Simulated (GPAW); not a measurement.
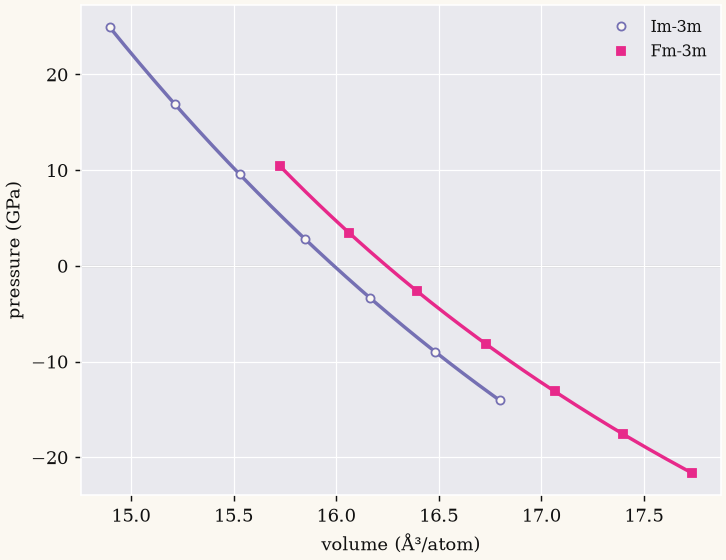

The picture above shows the pressure against volume, with one curve for each structure, for W.

Method: PAW DFT in plane waves, on a grid or in atomic orbitals, no spin polarisation; energies at scaled volumes of the given cell, shape and fractions fixed, counted from the fit's minimum, third-order Birch-Murnaghan fit (GPAW 26.7.0). Level: r2SCAN.

- occupations: Fermi–Dirac
- smearing width: 0.05 eV
- potentials: GPAW PAW data sets (gpaw data 1.2.1)
- wave cutoff: 600 eV

Settings that differ: Im-3m: k mesh 12×12×12; Fm-3m: k mesh 11×11×11.

Give the values behind the plot as a table.

Im-3m:
```tsv
volume (Å³/atom)	pressure (GPa)
14.90	24.93
15.21	16.90
15.53	9.55
15.85	2.82
16.16	-3.34
16.48	-8.96
16.80	-14.07
```

Fm-3m:
```tsv
volume (Å³/atom)	pressure (GPa)
15.73	10.41
16.06	3.48
16.40	-2.68
16.73	-8.18
17.07	-13.12
17.40	-17.60
17.73	-21.65
```

Limits of the calculation: the fit and the printed pressures may not fully agree, or the minimum may lie near the end of the range.

Time and hardware: of two timed runs behind this (r2SCAN equation of state), the shorter needed 3.2 min of wall time and the longer 3.8 min, on one thread of Arm Neoverse V1 or Arm Neoverse V2. The hosts were shared with other jobs, which can slow a run.
